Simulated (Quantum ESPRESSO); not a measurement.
# Geometry relaxation of Ru (part 2 of 2)

Continued. System: Ru (P6₃/mmc, 2 atoms in the cell). Method: Kohn-Sham DFT of a periodic cell, PBEsol, GBRV 1.5 PBEsol, no spin polarisation (Quantum ESPRESSO 7.5); cutoff 612.26 eV, 11×11×6 k-mesh, fermi-dirac of 0.05 eV. The structure derives from an entry of the Crystallography Open Database.

Geometry of the input (Å; fractional positions):
```
2.7599  0.0000  0.0000
-1.3800  2.3902  0.0000
0.0000  0.0000  4.2819
Ru 0.6667  0.3333  0.7500
Ru 0.3333  0.6667  0.2500
```

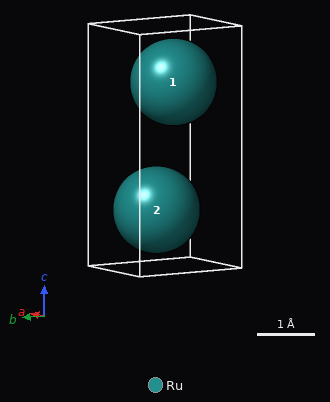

**Figure 1.** The input geometry (spheres-only view of the cell of the calculation, seen at an oblique angle; atoms are numbered from 1 in the order of the input). An atom can appear more than once, as a periodic image.

**Log, continued**
```
   -50.4090 -50.3257 -20.7812 -20.5790 -20.4910 -20.3128 -20.1153 -20.0886
    16.7840  17.1759  18.3614  19.0638  19.9059  20.5970  21.6566  22.9919
    23.0569  23.5453  24.1312  29.3620  32.9611  34.4786  36.9533  37.4238

          k = 0.0000 0.4199 0.2149 (   966 PWs)   bands (ev):

   -50.3915 -50.3433 -20.8218 -20.6868 -20.3315 -20.2660 -20.1366 -20.1226
    16.6956  17.3581  18.2100  18.8829  20.4733  20.8420  22.2886  22.3767
    23.1926  23.5501  23.8093  26.9399  33.6699  35.5543  37.4734  38.5718

          k = 0.0000 0.4199-0.3223 (   962 PWs)   bands (ev):

   -50.3674 -50.3674 -20.7847 -20.7847 -20.2016 -20.2016 -20.1957 -20.1957
    16.9836  16.9836  18.4883  18.4883  21.3254  21.3254  21.7339  21.7339
    23.4817  23.4817  24.9093  24.9093  34.7200  34.7200  38.8540  38.8540

          k = 0.0000 0.5249 0.0000 (   970 PWs)   bands (ev):

   -50.3881 -50.3214 -20.7664 -20.5864 -20.5722 -20.3584 -20.2010 -20.0864
    16.6759  17.3357  17.3388  19.5257  20.5400  20.6307  21.0845  23.6167
    24.0396  24.3674  25.6466  28.9680  33.0278  33.9150  35.0527  36.7257

          k = 0.0000 0.5249 0.1074 (   967 PWs)   bands (ev):

   -50.3836 -50.3259 -20.8310 -20.6540 -20.4671 -20.3405 -20.1706 -20.1049
    16.6706  16.8383  18.2253  19.1281  19.7515  21.0233  22.2250  23.5351
    23.8447  24.1656  25.2802  28.4407  32.5582  33.9391  35.7674  36.9371

          k = 0.0000 0.5249 0.2149 (   968 PWs)   bands (ev):

   -50.3714 -50.3381 -20.8839 -20.7737 -20.3108 -20.2914 -20.1554 -20.1476
    16.4904  17.0623  18.1455  18.6665  20.4057  21.4224  22.6040  23.8072
    23.8916  24.0355  24.2329  27.1188  32.4265  33.4070  37.5222  37.8409

          k = 0.0000 0.5249-0.3223 (   964 PWs)   bands (ev):

   -50.3547 -50.3547 -20.8632 -20.8632 -20.2237 -20.2237 -20.1933 -20.1933
    16.7512  16.7512  18.2880  18.2880  21.4116  21.4116  22.7374  22.7374
    23.9152  23.9152  25.5440  25.5440  32.7977  32.7977  38.9641  38.9641

          k = 0.0909 0.1575 0.0000 (   985 PWs)   bands (ev):

   -50.5008 -50.3328 -20.9156 -20.2909 -20.2332 -20.1204 -20.0216 -19.9730
    15.4832  17.1016  19.1514  20.1362  20.4130  20.4563  20.7222  21.0286
    21.4045  21.5662  23.8631  27.4073  32.4152  38.0948  40.0833  40.7268

          k = 0.0909 0.1575 0.1074 (   983 PWs)   bands (ev):

   -50.4897 -50.3442 -20.8637 -20.2712 -20.2306 -20.1609 -20.0349 -19.9976
    15.7452  17.2352  19.1852  19.6895  20.1429  20.3314  20.9295  21.0322
    21.6337  21.7036  23.8221  26.3721  33.8626  37.7943  40.0308  40.1160

          k = 0.0909 0.1575 0.2149 (   983 PWs)   bands (ev):

   -50.4592 -50.3752 -20.7213 -20.3309 -20.2171 -20.1691 -20.0706 -20.0585
    16.4539  17.5276  19.0151  19.2639  19.6840  20.1722  20.6768  20.7567
    22.2251  22.4612  23.5653  24.8309  36.4286  37.5187  39.1429  40.4036

          k = 0.0909 0.1575-0.3223 (   970 PWs)   bands (ev):

   -50.4173 -50.4173 -20.5253 -20.5253 -20.1483 -20.1483 -20.1123 -20.1123
    17.3096  17.3096  18.8587  18.8587  20.0213  20.0213  20.3654  20.3654
    22.9620  22.9620  23.5676  23.5676  37.5640  37.5640  40.2299  40.2300

          k = 0.0909 0.2624 0.0000 (   979 PWs)   bands (ev):

   -50.4683 -50.3251 -20.8270 -20.4288 -20.3414 -20.2157 -20.0546 -20.0241
    16.3907  17.5050  18.7460  19.0432  20.0483  20.2973  21.2114  21.5396
    21.6272  22.3233  24.0396  29.5020  32.2879  36.7259  38.1404  39.5400

          k = 0.0909 0.2624 0.1074 (   979 PWs)   bands (ev):

   -50.4588 -50.3347 -20.8027 -20.3998 -20.3552 -20.2354 -20.0709 -20.0295
    16.5493  17.6621  18.7433  18.9640  19.9115  20.3486  20.9036  21.5570
    22.0165  22.2807  23.9627  27.9452  33.9878  36.9323  38.3510  39.3724

          k = 0.0909 0.2624 0.2149 (   973 PWs)   bands (ev):

   -50.4327 -50.3611 -20.7285 -20.4733 -20.2907 -20.2223 -20.1121 -20.0704
    16.9818  18.1002  18.3043  19.1174  19.5731  20.4101  20.5695  21.3358
    22.5087  22.8148  23.6688  25.8567  36.3060  37.5594  38.8529  39.1090

          k = 0.0909 0.2624-0.3223 (   968 PWs)   bands (ev):

   -50.3970 -50.3970 -20.6100 -20.6100 -20.2007 -20.2007 -20.1389 -20.1389
    17.5979  17.5979  18.7542  18.7542  19.8542  19.8542  20.8890  20.8890
    23.0965  23.0965  24.1200  24.1200  37.7540  37.7540  39.1927  39.1927

          k = 0.0909 0.3674 0.0000 (   980 PWs)   bands (ev):

   -50.4296 -50.3197 -20.7127 -20.5916 -20.4588 -20.3049 -20.0974 -20.0874
    17.1330  17.4160  18.0933  19.0825  19.7369  20.5356  20.8850  22.3581
    22.6943  23.5631  24.1841  31.6680  32.1986  33.7595  36.2997  38.1656

          k = 0.0909 0.3674 0.1074 (   974 PWs)   bands (ev):

   -50.4223 -50.3271 -20.7592 -20.5399 -20.4575 -20.3054 -20.1134 -20.0770
    17.0070  17.5582  18.3223  18.9243  19.8800  20.3838  21.0640  22.2838
    22.9073  23.2367  24.1880  29.2587  33.9106  34.6983  36.7690  38.1392

          k = 0.0909 0.3674 0.2149 (   972 PWs)   bands (ev):

   -50.4022 -50.3473 -20.7763 -20.6247 -20.3375 -20.2661 -20.1580 -20.0888
    16.9908  17.7732  18.1673  19.1763  19.9499  20.4895  21.1296  21.9844
    23.0487  23.4558  24.0523  26.8133  34.7948  36.7687  37.3461  38.2573

          k = 0.0909 0.3674-0.3223 (   970 PWs)   bands (ev):

   -50.3748 -50.3748 -20.7253 -20.7253 -20.2468 -20.2468 -20.1533 -20.1533
    17.2917  17.2917  18.7368  18.7368  20.4780  20.4780  21.2507  21.2507
    23.5811  23.5811  24.7988  24.7988  36.0120  36.0120  38.7356  38.7356

          k = 0.0909 0.4724 0.0000 (   967 PWs)   bands (ev):

   -50.3953 -50.3202 -20.7181 -20.5987 -20.5502 -20.3659 -20.1800 -20.1122
    16.9745  17.4821  17.4934  19.5505  19.9170  20.6352  20.9635  23.3436
    23.5712  24.2686  25.1079  30.3815  32.9466  33.5858  34.6976  37.2387

          k = 0.0909 0.4724 0.1074 (   967 PWs)   bands (ev):

   -50.3903 -50.3253 -20.7919 -20.6228 -20.4793 -20.3471 -20.1661 -20.1155
    16.8708  17.1689  18.3067  18.9907  19.7440  20.8894  21.5028  23.1802
    23.6903  23.8407  25.0897  29.4261  32.4381  34.6765  35.3033  37.1918

          k = 0.0909 0.4724 0.2149 (   967 PWs)   bands (ev):

   -50.3765 -50.3390 -20.8443 -20.7343 -20.3630 -20.2683 -20.1982 -20.1103
    16.7266  17.3907  18.1523  18.9198  20.0138  21.2142  22.1219  22.3986
    23.4489  24.1283  25.0026  27.5062  32.8410  34.5912  36.8609  37.8411

          k = 0.0909 0.4724-0.3223 (   970 PWs)   bands (ev):

   -50.3578 -50.3578 -20.8221 -20.8221 -20.2809 -20.2809 -20.1551 -20.1551
    16.9970  16.9970  18.4821  18.4821  21.0027  21.0027  21.9558  21.9558
    23.9010  23.9010  25.8170  25.8170  33.6986  33.6986  38.4418  38.4418

          k = 0.0909 0.5774 0.0000 (   962 PWs)   bands (ev):

   -50.3798 -50.3231 -20.7652 -20.5848 -20.5412 -20.3873 -20.2258 -20.1215
    16.8496  17.2725  17.5013  19.4902  20.3401  20.5409  21.1533  23.8136
    23.9324  24.2953  26.5240  28.4152  33.3734  34.0285  34.5220  37.3130

          k = 0.0909 0.5774 0.1074 (   959 PWs)   bands (ev):

   -50.3760 -50.3269 -20.8223 -20.6531 -20.4671 -20.3519 -20.2002 -20.1283
    16.7788  16.9930  18.2709  19.0886  19.5941  21.1636  21.7664  23.6117
    23.9005  24.0789  26.2587  28.1883  33.0827  33.7343  34.7405  37.1919

          k = 0.0909 0.5774 0.2149 (   960 PWs)   bands (ev):

   -50.3656 -50.3372 -20.8756 -20.7734 -20.3743 -20.2491 -20.2233 -20.1214
    16.6127  17.2463  18.1481  18.8088  19.9411  21.6443  22.2836  22.7489
    23.8287  24.2311  25.8492  27.5027  32.6564  32.8899  36.3975  38.0230

          k = 0.0909 0.5774-0.3223 (   976 PWs)   bands (ev):

   -50.3514 -50.3514 -20.8593 -20.8593 -20.2936 -20.2936 -20.1542 -20.1542
    16.8895  16.8895  18.3738  18.3738  21.0301  21.0301  22.5483  22.5483
    23.8660  23.8660  26.5060  26.5060  32.5519  32.5519  38.1237  38.1237

          k = 0.1818 0.3149 0.0000 (   971 PWs)   bands (ev):

   -50.4347 -50.3200 -20.7285 -20.5071 -20.5010 -20.2689 -20.1180 -20.0866
    17.2929  17.8794  18.2595  18.3208  19.6698  20.4285  20.9863  21.9072
    22.7004  23.5773  24.0890  31.4478  32.3431  34.9682  35.3002  38.6819

          k = 0.1818 0.3149 0.1074 (   969 PWs)   bands (ev):

   -50.4270 -50.3278 -20.7507 -20.5196 -20.4360 -20.3010 -20.1336 -20.0690
    17.3092  17.8477  18.3683  18.4451  19.8676  20.3672  20.6969  21.9248
    22.9692  23.1769  24.2199  29.2302  34.3198  35.6130  35.6422  38.5535

          k = 0.1818 0.3149 0.2149 (   969 PWs)   bands (ev):

   -50.4062 -50.3488 -20.7514 -20.5968 -20.3093 -20.3072 -20.1684 -20.0765
    17.3754  17.7607  18.6983  18.8139  19.8372  20.1039  20.4896  21.8436
    23.1022  23.4182  24.2299  26.8127  35.8982  36.4589  37.5788  38.2127

          k = 0.1818 0.3149-0.3223 (   970 PWs)   bands (ev):

   -50.3775 -50.3775 -20.6938 -20.6938 -20.2715 -20.2715 -20.1394 -20.1394
    17.5548  17.5548  19.1447  19.1447  19.5476  19.5476  21.0921  21.0921
    23.7229  23.7229  24.8096  24.8096  37.0881  37.0881  38.1045  38.1045

          k = 0.1818 0.4199 0.0000 (   970 PWs)   bands (ev):

   -50.3994 -50.3197 -20.6398 -20.6139 -20.5494 -20.3558 -20.1735 -20.1681
    17.6216  17.6668  17.8124  18.8573  19.5099  20.6482  20.8298  22.5387
    23.6151  24.1210  25.0944  31.8613  33.0028  33.4905  33.5689  37.9444

          k = 0.1818 0.4199 0.1074 (   971 PWs)   bands (ev):

   -50.3941 -50.3250 -20.7313 -20.6220 -20.4484 -20.3784 -20.1956 -20.1227
    17.3552  17.8269  18.0942  18.6739  19.8564  20.4747  20.8373  22.5030
    23.5346  23.8345  25.3154  30.2295  32.8818  34.0529  35.4401  37.7162

          k = 0.1818 0.4199 0.2149 (   969 PWs)   bands (ev):

   -50.3795 -50.3396 -20.7872 -20.6961 -20.3995 -20.3085 -20.2096 -20.0934
    17.2492  17.7773  18.2806  19.2689  19.6236  20.3700  20.9370  22.0755
    23.2881  24.1658  25.5594  27.9429  33.7992  35.2295  36.2940  37.9019

          k = 0.1818 0.4199-0.3223 (   974 PWs)   bands (ev):

   -50.3596 -50.3596 -20.7703 -20.7703 -20.3438 -20.3438 -20.1321 -20.1321
    17.4110  17.4110  18.9240  18.9240  20.0860  20.0860  21.1912  21.1912
    24.0442  24.0442  26.2211  26.2211  35.0219  35.0219  36.8963  36.8963

          k = 0.1818 0.5249 0.0000 (   966 PWs)   bands (ev):

   -50.3730 -50.3249 -20.7182 -20.5527 -20.5153 -20.4354 -20.2469 -20.2034
    17.2745  17.4299  17.8873  19.5017  19.5674  20.3721  21.2001  23.3293
    23.9190  24.1357  26.7284  29.3651  32.4497  33.8766  35.1606  37.4451

          k = 0.1818 0.5249 0.1074 (   966 PWs)   bands (ev):

   -50.3698 -50.3281 -20.7650 -20.6293 -20.5000 -20.3579 -20.2499 -20.1666
    17.0969  17.5838  18.2879  18.8968  19.5931  20.7675  21.2371  23.2432
    23.5582  24.0824  26.8661  29.2296  32.9813  33.1737  34.9297  37.5620

          k = 0.1818 0.5249 0.2149 (   961 PWs)   bands (ev):

   -50.3609 -50.3369 -20.8211 -20.7398 -20.4613 -20.3152 -20.2120 -20.1131
    17.0451  17.8646  18.1474  19.1974  19.3060  20.9699  21.5103  22.3054
    23.4546  24.1790  27.1769  28.6343  32.6096  33.9462  34.5551  37.3964

          k = 0.1818 0.5249-0.3223 (   972 PWs)   bands (ev):

   -50.3489 -50.3489 -20.8150 -20.8150 -20.3889 -20.3889 -20.1259 -20.1259
    17.3314  17.3314  18.6841  18.6841  20.2775  20.2775  21.7651  21.7651
    23.8578  23.8578  27.7894  27.7894  33.0520  33.0520  36.1791  36.1791

          k = 0.2727 0.4724 0.0000 (   962 PWs)   bands (ev):

   -50.3704 -50.3257 -20.6721 -20.5652 -20.5049 -20.4283 -20.2638 -20.2556
    17.2870  17.9692  18.1706  18.8774  19.5227  20.2790  21.2390  22.9201
    23.9493  24.0560  26.7814  30.4829  31.1890  34.1351  35.4405  37.8531

          k = 0.2727 0.4724 0.1074 (   963 PWs)   bands (ev):

   -50.3673 -50.3287 -20.6823 -20.6771 -20.4919 -20.3784 -20.2732 -20.1839
    17.3665  17.9970  18.3489  18.5319  19.9811  20.0492  21.1606  22.9033
    23.4611  24.0797  27.0457  30.3862  31.7223  33.0969  36.2622  37.3717

          k = 0.2727 0.4724 0.2149 (   968 PWs)   bands (ev):

   -50.3591 -50.3368 -20.7692 -20.7293 -20.5029 -20.3678 -20.1978 -20.1134
    17.5167  17.8354  18.5572  18.8323  19.6451  20.2612  21.0616  22.1152
    23.3521  24.1721  27.5495  29.4940  32.9593  33.1239  35.5564  35.8232

          k = 0.2727 0.4724-0.3223 (   966 PWs)   bands (ev):

   -50.3480 -50.3480 -20.7818 -20.7818 -20.4399 -20.4399 -20.1169 -20.1169
    17.6487  17.6487  18.8957  18.8957  19.8791  19.8791  21.2766  21.2766
    23.8799  23.8799  28.3314  28.3314  34.1867  34.1867  34.4764  34.4764

          k = 0.2727 0.5774 0.0000 (   970 PWs)   bands (ev):

   -50.3533 -50.3341 -20.6873 -20.5106 -20.5078 -20.4297 -20.3227 -20.3025
    17.1660  18.0596  18.2087  19.0317  19.6448  20.0236  21.4656  23.3613
    23.7133  24.0305  28.2878  28.9625  30.3857  35.3217  36.7647  37.6521

          k = 0.2727 0.5774 0.1074 (   971 PWs)   bands (ev):

   -50.3520 -50.3354 -20.6967 -20.6036 -20.5895 -20.3360 -20.3041 -20.2271
    17.3107  18.1343  18.1994  18.8286  19.7184  20.0745  21.4032  23.3533
    23.3882  23.7924  28.6905  29.1091  30.9195  34.6024  35.1364  36.8772

          k = 0.2727 0.5774 0.2149 (   972 PWs)   bands (ev):

   -50.3484 -50.3388 -20.7590 -20.7204 -20.5637 -20.3990 -20.1746 -20.1332
    17.5782  18.1336  18.3990  18.6201  19.7763  20.0989  21.3286  22.1772
    23.4815  23.8048  29.3983  29.5056  32.1783  33.4934  33.6872  35.4091

          k = 0.2727 0.5774-0.3223 (   964 PWs)   bands (ev):

   -50.3436 -50.3436 -20.7779 -20.7779 -20.4838 -20.4838 -20.1114 -20.1114
    17.8284  17.8284  18.6919  18.6919  19.8861  19.8861  21.4614  21.4614
    23.6546  23.6546  29.7990  29.7990  32.8216  32.8216  33.9884  33.9884

     the Fermi energy is    22.4244 ev

!    total energy              =    -388.48621534 Ry
     estimated scf accuracy    <          7.9E-11 Ry
     smearing contrib. (-TS)   =      -0.00125917 Ry
     internal energy E=F+TS    =    -388.48495617 Ry

     The total energy is F=E-TS. E is the sum of the following terms:
     one-electron contribution =     -71.52369348 Ry
     hartree contribution      =      58.08198465 Ry
     xc contribution           =     -51.43206504 Ry
     ewald contribution        =    -323.61118230 Ry

     convergence has been achieved in   8 iterations

     negative rho (up, down):  1.453E-01 0.000E+00

     Forces acting on atoms (cartesian axes, Ry/au):

     atom    1 type  1   force =     0.00000000    0.00000000    0.00000000
     atom    2 type  1   force =     0.00000000    0.00000000    0.00000000

     Total force =     0.000000     Total SCF correction =     0.000000

     Computing stress (Cartesian axis) and pressure

     negative rho (up, down):  1.453E-01 0.000E+00
          total   stress  (Ry/bohr**3)                   (kbar)     P=     -176.79
  -0.00134615   0.00000000   0.00000000         -198.03        0.00        0.00
   0.00000000  -0.00134615   0.00000000            0.00     -198.03        0.00
   0.00000000   0.00000000  -0.00091310            0.00        0.00     -134.32

     BFGS Geometry Optimization
     Energy error            =      0.0E+00 Ry
     Gradient error          =      0.0E+00 Ry/Bohr

     bfgs converged in   1 scf cycles and   0 bfgs steps
     (criteria: energy <  1.0E-05 Ry, force <  4.0E-04 Ry/Bohr)

     End of BFGS Geometry Optimization

     Final energy             =    -388.4862153411 Ry
Begin final coordinates

ATOMIC_POSITIONS (alat)
Ru               0.5000000000        0.2886751346        1.1635951964
Ru              -0.0000000001        0.5773502692        0.3878650655
End final coordinates

=------------------------------------------------------------------------------=
   JOB DONE.
=------------------------------------------------------------------------------=
```

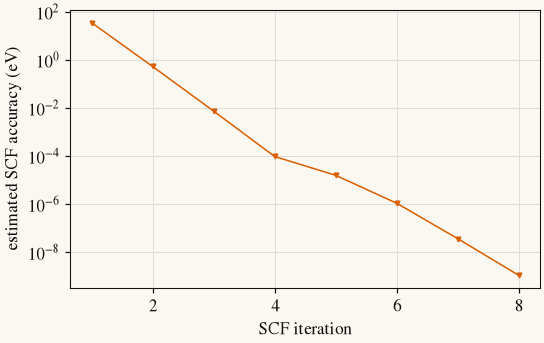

**Figure 2.** Convergence of the self-consistent field: estimated SCF accuracy against the iteration. The field takes 8 iterations in all.

**Results in brief**

| quantity | value |
| --- | --- |
| outcome | converged |
| space group (tolerance 0.01 Å) | P6₃/mmc (194) |
| electrons treated | 32 |
| free energy | −5285.6242 eV |
| Fermi energy | 22.424 eV |
| gap on the k-point mesh | none (metallic) |
| pressure | −17.68 GPa |
| final volume | 28.25 Å³ |
| largest force (length of the vector) | under 0.001 eV/Å |
| hardware | 2 threads of Arm Neoverse V1, 24 GiB of memory available, shared host |
| wall time | 12 s (CPU time 24 s) |
| peak memory | 0.18 GiB |

**Notes**

Notes on the run: negative rho. The cell is under a tension of 17.7 GPa at this level, so it is not at its equilibrium volume.
